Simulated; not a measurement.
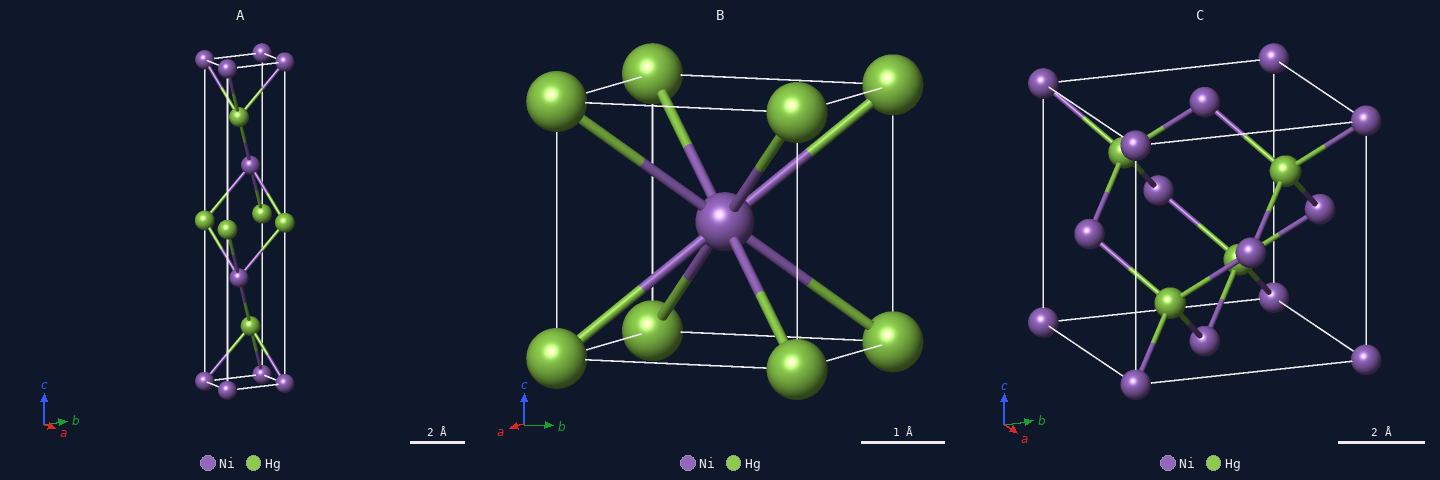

Three structures of NiHg, each relaxed to rest (conventional cells in solid outline, small ones repeated, each panel with its own scale). Method: DFT PBE, scalar-relativistic, plane waves, PAW, without spin polarisation (spin-restricted runs, not always the ground states).

**Give the type and space group of each panel.**

A: 6 atoms a cell on a rhombohedral (trigonal R) lattice, R-3m; B: caesium chloride (CsCl, B2) type, Pm-3m; C: zinc blende (sphalerite type), F-43m.

**Which of these is lowest in energy, and how far above it do the others lie?**

B, then A (+105 meV/atom) and C (+700 meV/atom), energies at zero smearing.

**Collect the results in a table.**

| panel | structure | E − E(lowest) (meV/atom) | volume (Å³/atom) | gap (eV) |
| --- | --- | --- | --- | --- |
| B | Pm-3m | 0 | 15.6 | metal |
| A | R-3m | 105 | 16.5 | metal |
| C | F-43m | 700 | 24.5 | metal |

Some of these may be structure types tried for this composition rather than known phases, and the most stable form need not be among them. Gaps are taken on the k-mesh, the band path or extra points of each run.

Time and hardware: 3 timed runs behind this (PBE cell relaxation; inputs of 2 atoms) needed 21 s to 4.2 min of wall time each, on one thread of Arm Neoverse V1 (where recorded). Some hosts were shared, so the times are rough. The program was a development build.
